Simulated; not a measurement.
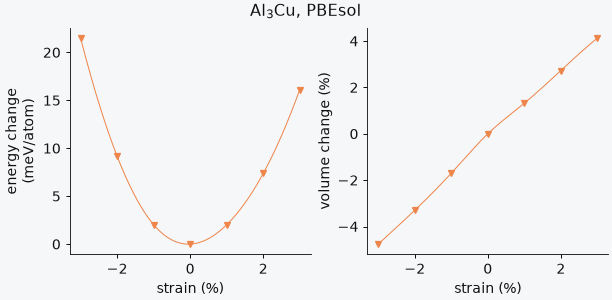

Caption: Energy change and volume change against strain for Al₃Cu, space group P4/mmm (No. 123).

The energy rises on both sides of the starting structure, which is therefore the lowest of these points. The energy change is 21.50 meV/atom at strain −3 % and 16.11 meV/atom at 3 %; the lowest computed point is at strain 0 % (0.00 meV/atom), and no other minimum shows. The volume change rises from −4.76 % at strain −3 % to 4.13 % at 3 %. The solid is metallic at every point.

How it was computed, with an electronic-structure code: energy, stress and cell of a relaxed crystal along a series of strains, atoms and what the cell freedom names relaxed within the symmetry; plane waves with PAW datasets, Γ-centred k mesh; energies extrapolated to zero smearing. Level: PBEsol, no spin polarisation.

wave cutoff 420 eV; k mesh 18×18×8; occupations Gaussian; smearing width 0.1 eV; strain kind biaxial in the ab plane; cell freedom length and tilt of c free.

Cell as given: a = 2.780 Å, b = 2.780 Å, c = 7.603 Å, α = 90.00°, β = 90.00°, γ = 90.00°; 4 atoms.

Keep in mind: given cell holds a small stress on this mesh.

Input of one of the runs behind the figure:
```
crystal:
  lattice:
    - [2.7796830103, 0.0, 0.0]
    - [0.0, 2.7796830103, 0.0]
    - [0.0, 0.0, 7.6029571112]
  atoms:
    - { symbol: Al, position: [0.0, 0.0, 0.5] }
    - { symbol: Al, position: [0.5, 0.5, 0.2206884218] }
    - { symbol: Al, position: [0.5, 0.5, 0.7793115782] }
    - { symbol: Cu, position: [0.0, 0.0, 0.0] }
basis:
  ecutwfc: 420
kpoints:
  mp_grid: { grid: [18, 18, 8] }
hamiltonian:
  xc: pbesol
scf:
  occupations: { method: gaussian, width: 0.1 }
output:
  forces: true
  stress: true
  eigenvalues: true
```

Run as:
```bash
dft run input.yaml --threads 1 --pin off --max-ram 2560MiB --backend cpu --events-out ev --progress --plain --runs-dir out
```

Wall times with 4 atoms in the input: PBEsol single point, 13 s; PBEsol cell relaxation (6 runs), 58 to 74 s each. They ran on one thread of Arm Neoverse V2. The times give a sense of scale, and aren't a controlled comparison. The hosts were shared with other jobs. The program was a development build.
